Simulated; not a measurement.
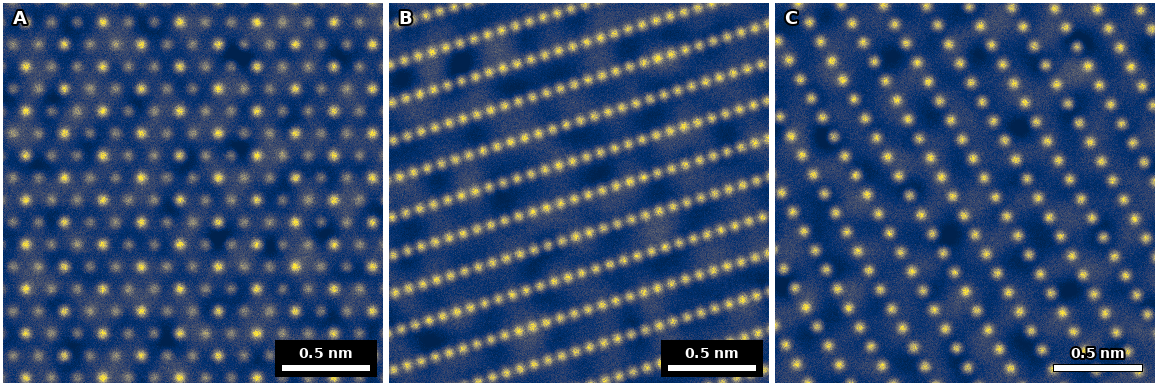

Three views of Cu (P6_3/mmc, No. 194) along different zone axes. The image is simulated as a sum over atoms of Z^1.6, blurred by a 0.50 Å probe (no channelling). Shot noise and the speckle of an amorphous layer were added. Structure used: the end point of a relaxation with DFT PBE, scalar-relativistic, plane waves, PAW.

```cif
data_structure
_symmetry_space_group_name_H-M 'P6_3/mmc'
_symmetry_Int_Tables_number 194
_cell_length_a 2.5614
_cell_length_b 2.5614
_cell_length_c 8.4185
_cell_angle_alpha 90.000
_cell_angle_beta 90.000
_cell_angle_gamma 120.000
_cell_volume 47.83
loop_
_atom_site_label
_atom_site_type_symbol
_atom_site_symmetry_multiplicity
_atom_site_Wyckoff_symbol
_atom_site_fract_x
_atom_site_fract_y
_atom_site_fract_z
_atom_site_occupancy
Cu1 Cu 2 a 0.00000 0.00000 0.00000 1
Cu2 Cu 2 c 0.33333 0.66667 0.25000 1
```

Q: Match the panels to the zone axes [001], [210] and [310].

A is [001]: projected cell 2.56 × 2.56 Å, 120°, plane group p6mm. B is [310]: projected cell 0.84 × 8.42 Å, 90°. C is [210]: projected cell 1.28 × 2.10 Å, 90°, plane group p2mm.

The PBE cell relaxation behind this (4 atoms in its input) needed 79 s on one thread (processor not recorded). The program was a development build.
